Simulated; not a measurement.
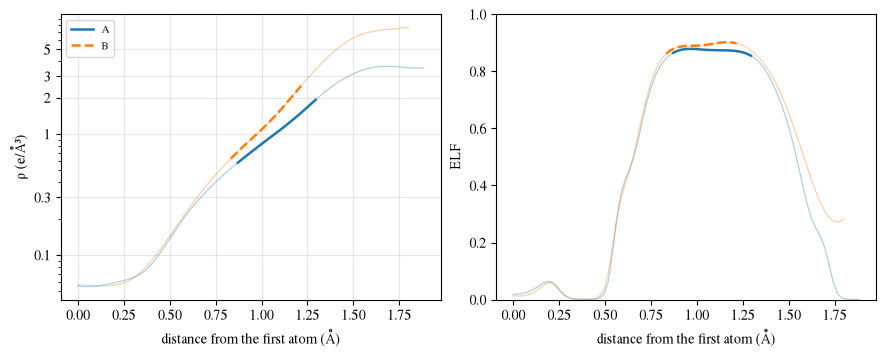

*Al₄N₄O (slab). Valence charge density (pseudo) and ELF along straight lines between neighbouring atoms. Thin, pale parts lie inside the atomic spheres.*

Relaxed with some atoms or directions held in place (force components of up to 2.0 eV/Å remain); spin-polarised.

Level of theory: DFT r2SCAN, scalar-relativistic, plane waves, PAW.

The density is the valence pseudo-density of a PAW calculation; it isn't the true density close to the nuclei.

Q: Which curve belongs to which contact (Al–N and Al–O)? The first atom named is at distance zero.

A: Curve A: Al–N (1.88 Å): the density is about 0.7 e/Å³ at the midpoint; the ELF peaks at about 0.90 between the atoms. Curve B: Al–O (1.80 Å): ρ is about 0.79 e/Å³ halfway; the ELF peaks at about 0.90 in the valence shell of O, 0.6 Å from its nucleus, and is about 0.90 at the midpoint.

Run time: the r2SCAN relaxation behind this (9 atoms in its input) took 2.7 min of wall time on 2 threads of Arm Neoverse V1, with a peak memory of 0.98 GiB. The host was shared, and the program was a development build.
